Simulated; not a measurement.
# Si2N2O: convergence and cost, part 2 of 4

Aim, for Si2N2O: relax the cell with several choices of functional.

DFT PBE, scalar-relativistic, plane waves, PAW for the base; runs at other levels say so in their headings and inputs. Earlier steps stand in the parts before. Steps at another level of theory say so in their titles or inputs.

### Step 4. Relaxation, functional: PBEsol

input.yaml

```yaml
crystal:
  lattice:
    - [4.4345, -2.7465, 0.0]
    - [4.4345, 2.7465, 0.0]
    - [0.0, 0.0, 4.849]
  atoms:
    - { symbol: Si, position: [0.0278, 0.3338, 0.269] }
    - { symbol: Si, position: [0.9722, 0.6662, 0.769] }
    - { symbol: Si, position: [0.6662, 0.9722, 0.269] }
    - { symbol: Si, position: [0.3338, 0.0278, 0.769] }
    - { symbol: "N", position: [0.0913, 0.3441, 0.624] }
    - { symbol: "N", position: [0.9087, 0.6559, 0.124] }
    - { symbol: "N", position: [0.6559, 0.9087, 0.624] }
    - { symbol: "N", position: [0.3441, 0.0913, 0.124] }
    - { symbol: O, position: [0.7875, 0.2125, 0.23] }
    - { symbol: O, position: [0.2125, 0.7875, 0.73] }
basis:
  ecutwfc: 420
kpoints:
  mp_grid: { grid: [6, 6, 6] }
hamiltonian:
  xc: pbesol
scf:
  occupations: { method: gaussian, width: 0.02 }
output:
  forces: true
  stress: true
  eigenvalues: true
  write_density: true
  write_potential: true
  elf: true
  volumetric_format: npy
relax:
  adjacent_minimum: "off"
  f_tol: 0.01
  max_steps: 60
  cell: { stress_tol: 0.05 }
```

Command:

```bash
$ dft run input.yaml --threads 2 --pin off --max-ram 5120MiB --backend cpu --events-out ev --progress --plain --runs-dir out
```

What it wrote:

```text
Warning: RAYON_NUM_THREADS=2 ignored (pool sized by the plan → 2); use --threads N
[... 5 set-up lines as earlier in the session ...]
Functional definition: PBEsol
  exchange = pbesol_x
  correlation = pbesol_c
Crystal: 10 atoms, lattice volume = 118.115 Å³
Basis set: ecut = 420 eV, 2291 PW (Γ), exchange–correlation on 72×72×72 points (8 copies of the dense FFT grid, shifted against one another)
Bands: 34, of which v1, the nominal top of the filled ones, is band 24 counted from 1 (23 counted from 0)
[... 2 set-up lines as earlier in the session ...]
k-points: 52 of 216 (time reversal used)
[... 12 set-up lines as earlier in the session ...]
Functional: x = pbesol(κ = 0.804, μ = 0.12345679012345678), c = pbesol(β = 0.046)
SCF iter   1: F=—  HF=-5133.485016 eV  |F-HF|=—  |Δ(HF+E_count)|=         —  Δρ=1.02e-2  dr2=1.08e-1  ethr=1.77e-3  ⟨swp⟩=7.3  Hψ=9740  notcnv=0  defer=6
preconditioner: auto → Resta (q_TF=auto, 2.348 Å⁻¹)  ε∞=3.5  [insulator: Δε(μ)=5.000 eV  Ē_g=14.887 eV  σ=0.020 eV  W_gap=1.00  n_scr=22 (ndim 8)  ℏωp=23.7 eV  f_vac=0.097  D(μ)=0.00/eV (n_scr^D=0)  ε∞_Penn≈3.5]
SCF iter   2: F=—  HF=-5133.454398 eV  |F-HF|=—  |Δ(HF+E_count)|=   3.06e-2  Δρ=1.75e-3  dr2=2.47e-3  ethr=2.24e-4  ⟨swp⟩=2.7  Hψ=3591  notcnv=0  defer=169
SCF iter   3: F=—  HF=-5133.454370 eV  |F-HF|=—  |Δ(HF+E_count)|=   2.82e-5  Δρ=8.77e-4  dr2=6.39e-4  ethr=5.15e-6  ⟨swp⟩=2.5  Hψ=2748  notcnv=0  defer=169
SCF iter   4: F=—  HF=-5133.454460 eV  |F-HF|=—  |Δ(HF+E_count)|=   8.99e-5  Δρ=3.50e-4  dr2=1.33e-4  ethr=1.33e-6  ⟨swp⟩=2.9  Hψ=3035  notcnv=0  defer=169
SCF iter   5: F=—  HF=-5133.454456 eV  |F-HF|=—  |Δ(HF+E_count)|=   4.02e-6  Δρ=6.96e-5  dr2=6.73e-6  ethr=2.78e-7  ⟨swp⟩=2.0  Hψ=2426  notcnv=0  defer=169
SCF iter   6: F=—  HF=-5133.454466 eV  |F-HF|=—  |Δ(HF+E_count)|=   1.01e-5  Δρ=1.56e-5  dr2=3.39e-7  ethr=1.40e-8  ⟨swp⟩=2.0  Hψ=2843  notcnv=0  defer=169
SCF iter   7: F=-5133.454466 eV  HF=-5133.454466 eV  |F-HF|=3.41e-8  |Δ(HF+E_count)|=   5.84e-7  Δρ=4.14e-6  dr2=2.32e-8  ethr=2.08e-10  ⟨swp⟩=15.9  Hψ=14179  notcnv=0
SCF 1 converged in 7 iterations: F = -5133.454466 eV  dr2 = 2.32e-8
relax step   1: F+E_penalty+E_count = -5133.45446647 eV  Δ(F+E_penalty+E_count) = +0.000e0 eV  max|allowed force component| = 1.732e0 eV/Å  Δτ_max = 0.0000 Å  P = +3.202 GPa  Ω = 118.115 Å³  (7 SCF iters, dr2 threshold 1.00e-7 eV, accepted)
Crystal: 10 atoms, lattice volume = 119.058 Å³
Basis set: ecut = 420 eV, 2319 PW (Γ), exchange–correlation on 72×72×72 points (8 copies of the dense FFT grid, shifted against one another)
[... 2 set-up lines as earlier in the session ...]
iter 1 solved again at ethr=3.05e-5 eV; its pass at ethr=3.10e-3 eV (dr2=1.47e-2 eV) is discarded
SCF iter   1: F=—  HF=-5133.612775 eV  |F-HF|=—  |Δ(HF+E_count)|=         —  Δρ=3.93e-3  dr2=1.47e-2  ethr=3.05e-5  ⟨swp⟩=3.2  Hψ=8938  notcnv=0
preconditioner: auto → Resta (q_TF=auto, 2.345 Å⁻¹)  ε∞=3.5  [insulator: Δε(μ)=4.997 eV  Ē_g=14.914 eV  σ=0.020 eV  W_gap=1.00  n_scr=22 (ndim 8)  ℏωp=23.6 eV  f_vac=0.098  D(μ)=0.00/eV (n_scr^D=0)  ε∞_Penn≈3.5]
SCF iter   2: F=—  HF=-5133.608416 eV  |F-HF|=—  |Δ(HF+E_count)|=   4.36e-3  Δρ=1.52e-3  dr2=2.29e-3  ethr=3.05e-5  ⟨swp⟩=2.0  Hψ=3108  notcnv=0
SCF iter   3: F=—  HF=-5133.607748 eV  |F-HF|=—  |Δ(HF+E_count)|=   6.69e-4  Δρ=5.67e-4  dr2=3.33e-4  ethr=4.78e-6  ⟨swp⟩=2.0  Hψ=2879  notcnv=0
SCF iter   4: F=—  HF=-5133.607725 eV  |F-HF|=—  |Δ(HF+E_count)|=   2.24e-5  Δρ=1.50e-4  dr2=3.54e-5  ethr=6.93e-7  ⟨swp⟩=2.8  Hψ=3148  notcnv=0
SCF iter   5: F=—  HF=-5133.607729 eV  |F-HF|=—  |Δ(HF+E_count)|=   3.94e-6  Δρ=9.10e-5  dr2=7.41e-6  ethr=7.38e-8  ⟨swp⟩=2.0  Hψ=2804  notcnv=0
SCF iter   6: F=-5133.607731 eV  HF=-5133.607731 eV  |F-HF|=4.46e-7  |Δ(HF+E_count)|=   1.31e-6  Δρ=1.74e-5  dr2=2.65e-7  ethr=2.08e-9  ⟨swp⟩=10.6  Hψ=14994  notcnv=0
SCF 2 converged in 6 iterations: F = -5133.607731 eV  dr2 = 2.65e-7
relax step   2: F+E_penalty+E_count = -5133.60773099 eV  Δ(F+E_penalty+E_count) = -1.533e-1 eV  max|allowed force component| = 9.830e-1 eV/Å  Δτ_max = 0.0174 Å  P = +1.440 GPa  Ω = 119.058 Å³  energy of the carried Pulay correction = -2.946e-3 eV  (6 SCF iters, dr2 threshold 1.00e-6 eV, accepted)
Crystal: 10 atoms, lattice volume = 119.704 Å³
Basis set: ecut = 420 eV, 2327 PW (Γ), exchange–correlation on 72×72×72 points (8 copies of the dense FFT grid, shifted against one another)
iter 1 solved again at ethr=6.57e-5 eV; its pass at ethr=3.10e-3 eV (dr2=3.16e-2 eV) is discarded
SCF iter   1: F=—  HF=-5133.736191 eV  |F-HF|=—  |Δ(HF+E_count)|=         —  Δρ=5.85e-3  dr2=3.20e-2  ethr=6.57e-5  ⟨swp⟩=2.9  Hψ=9639  notcnv=0
preconditioner: auto → Resta (q_TF=auto, 2.343 Å⁻¹)  ε∞=3.5  [insulator: Δε(μ)=4.915 eV  Ē_g=14.923 eV  σ=0.020 eV  W_gap=1.00  n_scr=22 (ndim 8)  ℏωp=23.5 eV  f_vac=0.099  D(μ)=0.00/eV (n_scr^D=0)  ε∞_Penn≈3.5]
SCF iter   2: F=—  HF=-5133.726011 eV  |F-HF|=—  |Δ(HF+E_count)|=   1.02e-2  Δρ=2.53e-3  dr2=6.71e-3  ethr=6.57e-5  ⟨swp⟩=3.0  Hψ=3369  notcnv=0
SCF iter   3: F=—  HF=-5133.723692 eV  |F-HF|=—  |Δ(HF+E_count)|=   2.32e-3  Δρ=9.26e-4  dr2=7.66e-4  ethr=1.40e-5  ⟨swp⟩=2.6  Hψ=3277  notcnv=0
SCF iter   4: F=—  HF=-5133.723596 eV  |F-HF|=—  |Δ(HF+E_count)|=   9.56e-5  Δρ=2.31e-4  dr2=8.62e-5  ethr=1.60e-6  ⟨swp⟩=2.0  Hψ=2785  notcnv=0
SCF iter   5: F=—  HF=-5133.723601 eV  |F-HF|=—  |Δ(HF+E_count)|=   4.32e-6  Δρ=1.22e-4  dr2=1.44e-5  ethr=1.80e-7  ⟨swp⟩=2.0  Hψ=2665  notcnv=0
SCF iter   6: F=-5133.723601 eV  HF=-5133.723600 eV  |F-HF|=7.78e-7  |Δ(HF+E_count)|=   3.27e-7  Δρ=2.66e-5  dr2=6.42e-7  ethr=2.08e-9  ⟨swp⟩=10.4  Hψ=14966  notcnv=0
SCF 3 converged in 6 iterations: F = -5133.723601 eV  dr2 = 6.42e-7
relax step   3: F+E_penalty+E_count = -5133.72360106 eV  Δ(F+E_penalty+E_count) = -1.159e-1 eV  max|allowed force component| = 2.734e-1 eV/Å  Δτ_max = 0.0275 Å  P = +0.556 GPa  Ω = 119.704 Å³  energy of the carried Pulay correction = -4.950e-3 eV  (6 SCF iters, dr2 threshold 1.00e-6 eV, accepted)
[... from here on, the SCF cycles and remarks between the steps are left out ...]
relax step   4: F+E_penalty+E_count = -5133.73587956 eV  Δ(F+E_penalty+E_count) = -1.228e-2 eV  max|allowed force component| = 8.095e-2 eV/Å  Δτ_max = 0.0445 Å  P = +0.098 GPa  Ω = 119.648 Å³  energy of the carried Pulay correction = -4.777e-3 eV  (6 SCF iters, dr2 threshold 1.00e-6 eV, accepted)
relax step   5: F+E_penalty+E_count = -5133.73775179 eV  Δ(F+E_penalty+E_count) = -1.872e-3 eV  max|allowed force component| = 2.941e-2 eV/Å  Δτ_max = 0.0104 Å  P = +0.008 GPa  Ω = 119.770 Å³  energy of the carried Pulay correction = -5.154e-3 eV  (5 SCF iters, dr2 threshold 1.00e-6 eV, accepted)
relax step   6: F+E_penalty+E_count = -5133.73797023 eV  Δ(F+E_penalty+E_count) = -2.184e-4 eV  max|allowed force component| = 1.959e-2 eV/Å  Δτ_max = 0.0031 Å  P = -0.001 GPa  Ω = 119.776 Å³  energy of the carried Pulay correction = -5.172e-3 eV  (4 SCF iters, dr2 threshold 1.69e-7 eV, accepted)
relax step   7: F+E_penalty+E_count = -5133.73857520 eV  Δ(F+E_penalty+E_count) = -6.050e-4 eV  max|allowed force component| = 3.698e-3 eV/Å  Δτ_max = 0.0099 Å  P = +0.030 GPa  Ω = 119.624 Å³  energy of the carried Pulay correction = -4.703e-3 eV  (6 SCF iters, dr2 threshold 2.40e-8 eV, accepted)
relax step   8: F+E_penalty+E_count = -5133.73832434 eV  Δ(F+E_penalty+E_count) = +2.509e-4 eV  max|allowed force component| = 1.492e-2 eV/Å  Δτ_max = 0.0027 Å  P = -0.036 GPa  Ω = 119.698 Å³  energy of the carried Pulay correction = -4.931e-3 eV  (6 SCF iters, dr2 threshold 8.65e-9 eV, rejected (line search))
relax step   9: F+E_penalty+E_count = -5133.73848116 eV  Δ(F+E_penalty+E_count) = +9.404e-5 eV  max|allowed force component| = 2.272e-4 eV/Å  Δτ_max = 0.0015 Å  P = +0.003 GPa  Ω = 119.660 Å³  energy of the carried Pulay correction = -4.815e-3 eV  (7 SCF iters, accepted)
relax step  10: F+E_penalty+E_count = -5133.74355978 eV  Δ(F+E_penalty+E_count) = -5.079e-3 eV  max|allowed force component| = 2.932e-4 eV/Å  Δτ_max = 0.0000 Å  P = +0.076 GPa  Ω = 119.660 Å³  stress off target by 9.01e-2 GPa  SCF on the basis re-selected at this cell (its energy is not comparable with the rows above)  (5 SCF iters)
relax step  11: F+E_penalty+E_count = -5133.74332128 eV  Δ(F+E_penalty+E_count) = +2.385e-4 eV  max|allowed force component| = 9.110e-4 eV/Å  Δτ_max = 0.0021 Å  P = -0.014 GPa  Ω = 119.743 Å³  energy of the carried Pulay correction = -2.575e-4 eV  (6 SCF iters, dr2 threshold 2.03e-8 eV, accepted)
iter 1 solved again at ethr=2.78e-7 eV; its pass at ethr=3.10e-3 eV (dr2=1.34e-4 eV) is discarded
SCF iter   1: F=—  HF=-5133.743607 eV  |F-HF|=—  |Δ(HF+E_count)|=         —  Δρ=1.85e-5  dr2=1.63e-8  ethr=2.78e-7  ⟨swp⟩=4.0  Hψ=14758  notcnv=0
eigensolver tolerance schedule: the retry pair's looser diagonalisation over-reported the residual by 8177.76 of it (diagonalisation noise at 2.77 of the residual, at the tolerance the schedule requests for it); recorded, not acted on — ethr = c·dr2/N_el stays at c = 1.0e-1
preconditioner: auto → Resta (q_TF=auto, 2.343 Å⁻¹)  ε∞=3.5  [insulator: Δε(μ)=4.939 eV  Ē_g=14.900 eV  σ=0.020 eV  W_gap=1.00  n_scr=22 (ndim 8)  ℏωp=23.5 eV  f_vac=0.097  D(μ)=0.00/eV (n_scr^D=0)  ε∞_Penn≈3.5]
SCF iter   2: F=—  HF=-5133.743636 eV  |F-HF|=—  |Δ(HF+E_count)|=   2.93e-5  Δρ=9.45e-6  dr2=5.02e-9  ethr=3.40e-11  ⟨swp⟩=3.3  Hψ=4281  notcnv=0
SCF iter   3: F=—  HF=-5133.743638 eV  |F-HF|=—  |Δ(HF+E_count)|=   2.06e-6  Δρ=2.67e-6  dr2=1.38e-9  ethr=1.05e-11  ⟨swp⟩=2.0  Hψ=3016  notcnv=0
SCF iter   4: F=—  HF=-5133.743638 eV  |F-HF|=—  |Δ(HF+E_count)|=   1.52e-7  Δρ=4.45e-7  dr2=1.17e-10  ethr=2.88e-12  ⟨swp⟩=2.0  Hψ=2877  notcnv=0
SCF iter   5: F=-5133.743638 eV  HF=-5133.743638 eV  |F-HF|=1.99e-10  |Δ(HF+E_count)|=   2.92e-9  Δρ=1.96e-7  dr2=3.98e-11  ethr=1.00e-12  ⟨swp⟩=7.5  Hψ=8361  notcnv=0
SCF 12 converged in 5 iterations: F = -5133.743638 eV  dr2 = 3.98e-11
relax step  12: F+E_penalty+E_count = -5133.74363821 eV  Δ(F+E_penalty+E_count) = -3.169e-4 eV  max|allowed force component| = 9.180e-4 eV/Å  Δτ_max = 0.0000 Å  P = -0.012 GPa  Ω = 119.743 Å³  stress off target by 1.35e-2 GPa  SCF on the basis re-selected at this cell (its energy is not comparable with the rows above)  (5 SCF iters)
basis re-selected at this cell: Δ(F+E_penalty+E_count) = -3.169e-4 eV, ΔP = +0.002 GPa vs the last step (what re-selecting the basis moved, of the pressure what is left beyond the Pulay correction that the steps carried, after the strain that the cell walked since its last selection, with what the two solves' SCF thresholds leave and, on support functions, any second-order correction that the steps lacked; it is no measure of the basis error at this ecutwfc). This SCF's stress stands 1.35e-2 GPa from its target on what of the cell is left free (relax.cell.stress_tol is 5.00e-2 GPa) and its largest allowed force component is 9.18e-4 eV/Å (relax.f_tol is 1.00e-2 eV/Å): within both
SCF converged after 5 iterations
Free energy (F): -5133.743638 eV
Harris-Foulkes:  -5133.743638 eV  (|F-HF|=1.99e-10)
Internal energy: -5133.743638 eV  (E = F + TS)
E sigma→0 (E₀):  -5133.743638 eV
Fermi energy:    7.741569 eV
--- Per-component energies (eV) ---
  E_band       = -89.072384
  E_kinetic    = 1073.906994
  E_local      = -2264.288796  (includes V_loc(G=0)·N_el)
  E_nonlocal   = 376.875968
  E_hartree    = 788.562038
  E_xc         = -610.382941
  E_vxc        = -688.784570  (∫ρ·V_xc dr)
  E_paw        = -2795.517763  (= ΣΔE_a)
  E_vpaw       = -163.911802  (= ΣTr[D̂ρ^β])
  E_aug_tail   = 0.005517  (compensation charges beyond the density's cutoff)
  E_ewald      = -1703.213870
  E_core_change = 0.309214  (= ΣΔE_core)
  E_smearing   = -0.000000  (= −TS)
  E_closure    = -0.000000  (closes the sum)
  Σ components = -5133.743638   (vs F -5133.743638, Δ=0.00e0)
--- Forces (eV/Å), atoms counted from 1 ---
  atom   1  Si     0.00091801    -0.00063790     0.00056611
  atom   2  Si    -0.00091801     0.00063790     0.00056611
  atom   3  Si    -0.00091801    -0.00063790     0.00056611
  atom   4  Si     0.00091801     0.00063790     0.00056611
  atom   5  N     -0.00026146    -0.00053437    -0.00052862
  atom   6  N      0.00026146     0.00053437    -0.00052862
  atom   7  N      0.00026146    -0.00053437    -0.00052862
  atom   8  N     -0.00026146     0.00053437    -0.00052862
  atom   9  O     -0.00000000    -0.00045701    -0.00007359
  atom  10  O      0.00000000     0.00045701    -0.00007359
  max |Σ_I F_I| component: 2.76e-6 eV/Å
--- Stress (GPa, compression-positive) ---
       -0.012754       0.000000      -0.000000
        0.000000      -0.013549       0.000000
       -0.000000       0.000000      -0.010138
  P = ⅓ Tr σ = -0.0121 GPa (-0.121 kbar)
--- Band table (eV; the first three rows and the last of 52) ---
  k-point 0: bands = ["-14.0143", "-13.5118", "-10.8856", "-9.1584", "-8.9820", "-8.9003", "-3.8376", "-3.5223", "-3.0372", "-0.8679", "-0.3450", "-0.2363", "0.0622", "0.8474", "1.2113", "1.8842", "2.2352", "3.0518", "3.2499", "3.5564", "3.5742", "4.2190", "4.4075", "5.2721", "10.2110", "11.6099", "11.6709", "12.4405", "13.1062", "13.6086", "13.6865", "14.0008", "14.1261", "14.6117"]
  k-point 1: bands = ["-13.9747", "-13.5391", "-10.8070", "-9.1322", "-9.1202", "-8.9646", "-3.9585", "-3.7420", "-2.6089", "-0.9464", "-0.3821", "-0.2874", "0.4999", "1.0292", "1.1865", "1.7739", "2.2812", "3.0792", "3.1875", "3.3008", "3.5303", "4.1561", "4.5172", "5.2383", "10.5589", "11.6003", "12.0164", "12.4076", "12.7286", "12.8438", "13.1179", "14.0222", "14.0784", "14.9418"]
  k-point 2: bands = ["-13.8704", "-13.6184", "-10.5674", "-9.6439", "-9.0312", "-8.9377", "-4.1946", "-4.1163", "-1.5434", "-0.9551", "-0.5854", "-0.1457", "0.6880", "1.2323", "1.2661", "1.6838", "2.2818", "2.4808", "3.2055", "3.4406", "3.5090", "4.0244", "4.7824", "5.1877", "11.2724", "11.4748", "11.5450", "11.6208", "12.3390", "12.5300", "13.1190", "14.1531", "14.2241", "15.0577"]
  k-point 51: bands = ["-13.6106", "-13.6106", "-10.5758", "-10.5758", "-8.9540", "-8.9540", "-2.8928", "-2.8928", "-2.1877", "-2.1877", "0.4303", "0.4303", "0.5746", "0.5746", "1.5544", "1.5544", "2.1537", "2.1537", "2.9500", "2.9500", "3.6831", "3.6831", "4.6435", "4.6435", "11.2411", "11.2411", "12.1661", "12.1661", "13.0356", "13.0356", "13.2882", "13.2882", "15.3138", "15.3138"]
--- Relaxed structure (10 steps of the walk, 9 accepted, 2 SCFs on fresh bases) ---
  F+E_penalty+E_count = -5133.74363821 eV   max|allowed force component| = 9.180e-4 eV/Å   (the final SCF, on the basis selected at the relaxed cell)
  cell:  # Å, volume = 119.7426 Å³
    - [4.460653750742581, -2.7588607056280523, 0.0]
    - [4.460653750742581, 2.7588607056280523, 0.0]
    - [0.0, 0.0, 4.865085294973455]
  atoms:
    - { symbol: Si, position: [0.025682230661668637, 0.3274780695863774, 0.27571035776290403] }
    - { symbol: Si, position: [0.9743177693383311, 0.6725219304136225, 0.775710357762904] }
    - { symbol: Si, position: [0.6725219304136225, 0.9743177693383311, 0.27571035776290403] }
    - { symbol: Si, position: [0.3274780695863774, 0.025682230661668637, 0.775710357762904] }
    - { symbol: N, position: [0.09414689206895153, 0.34221494606860303, 0.6208716689884819] }
    - { symbol: N, position: [0.9058531079310485, 0.6577850539313971, 0.12087166898848191] }
    - { symbol: N, position: [0.6577850539313971, 0.9058531079310485, 0.6208716689884819] }
    - { symbol: N, position: [0.34221494606860303, 0.09414689206895153, 0.12087166898848191] }
    - { symbol: O, position: [0.7879318261599664, 0.21206817384003357, 0.22283594649722824] }
    - { symbol: O, position: [0.21206817384003357, 0.7879318261599664, 0.7228359464972285] }
```

Run time: 3.7 min. Hardware: 2 threads of Intel Xeon at 2.50GHz (Skylake/Cascade Lake), shared host; peak memory 0.5 GiB.

The steps of the relaxation:

| step | E - E(step 1) (eV/cell) | largest force component (eV/Å) | pressure (GPa) | volume (Å³) |
| --- | --- | --- | --- | --- |
| 1 | 0.0000 | 1.7318 | 3.20 | 118.12 |
| 2 | -0.1533 | 0.9830 | 1.44 | 119.06 |
| 3 | -0.2691 | 0.2734 | 0.56 | 119.70 |
| 4 | -0.2814 | 0.0809 | 0.10 | 119.65 |
| 5 | -0.2833 | 0.0294 | 0.01 | 119.77 |
| 6 | -0.2835 | 0.0196 | 0.00 | 119.78 |
| 7 | -0.2841 | 0.0037 | 0.03 | 119.62 |
| 8 | -0.2839 | 0.0149 | -0.04 | 119.70 |
| 9 | -0.2840 | 0.0002 | 0.00 | 119.66 |
| 10 | -0.2891 | 0.0003 | 0.08 | 119.66 |
| 11 | -0.2889 | 0.0009 | -0.01 | 119.74 |
| 12 | -0.2892 | 0.0009 | -0.01 | 119.74 |

Step 1 is the start. Steps 10, 12 each repeat the geometry before them on a plane-wave basis chosen anew, so the energy can jump there without any move. Step 8 was tried and not accepted.

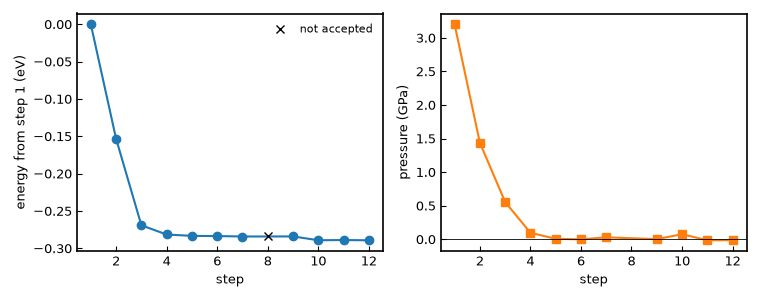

Energy and pressure along the relaxation.

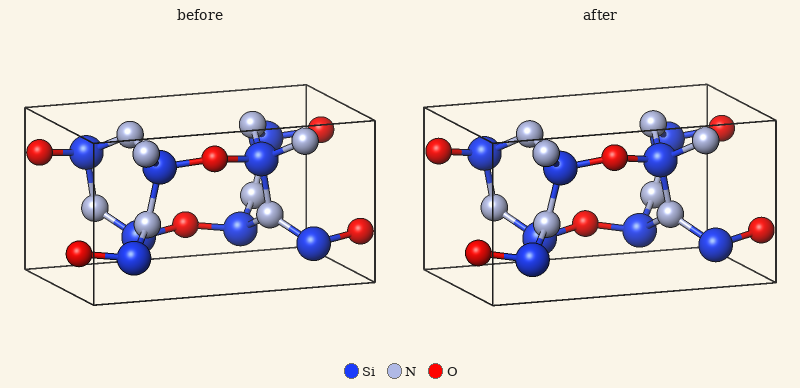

The structure before (left) and after (right) the relaxation, drawn at the same scale.

Lengths and angles in the start's conventional setting:

|  | before | after | change |
| --- | --- | --- | --- |
| a (Å) | 8.869 | 8.921 | +0.6 % |
| b (Å) | 5.493 | 5.518 | +0.5 % |
| c (Å) | 4.849 | 4.865 | +0.3 % |
| volume (Å³/atom) | 11.81 | 11.97 | +1.4 % |
| shortest distance (Å) | 1.647 | 1.631 | -1.0 % |
| space group (0.01 Å) | Cmc2_1 | Cmc2_1 | same |

The run keeps the 4 symmetry operations of the start, so it could not have lowered the symmetry.

Axes a, b and c in the maps are those of this run's conventional cell (a, b, c = 8.921, 5.518, 4.865 Å).

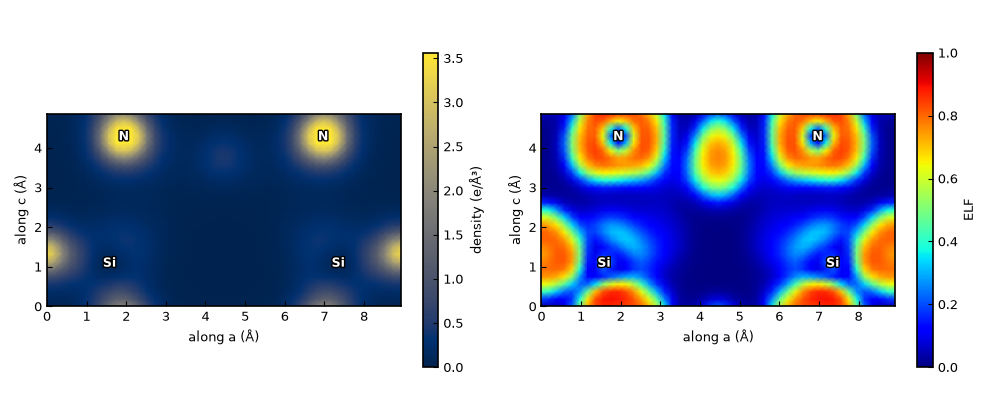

Density (left) and ELF (right) in a lattice plane of the grid's cell (edges 8.92 and 4.87 Å, at 0.124 of the third edge), which holds Si and N. Only atoms in the plane are labelled. Both are smooth fields of the valence electrons: close to the nuclei they are not physical.

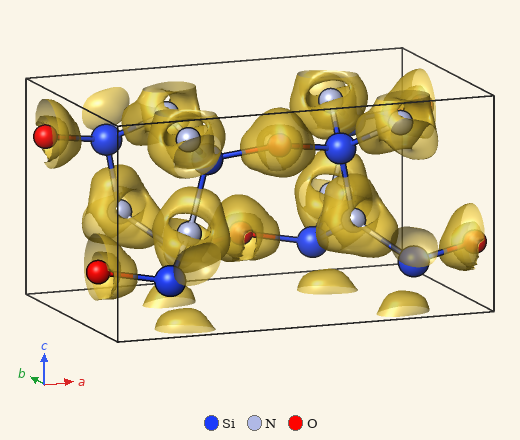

Surface of ELF = 0.80, drawn in one cell.

Maxima of ELF outside the ion cores: 0.90 on the N–Si line, 0.8 Å from N; 0.86 in the shell around O, 0.6 Å from O; 0.86 beside O, off the lines to its neighbours, 0.7 Å from O.

Result: -513.3744 eV/atom at zero smearing, volume 11.97 Å³/atom and a gap of 4.94 eV on the mesh.

(Part 2 of 4 ends here.)
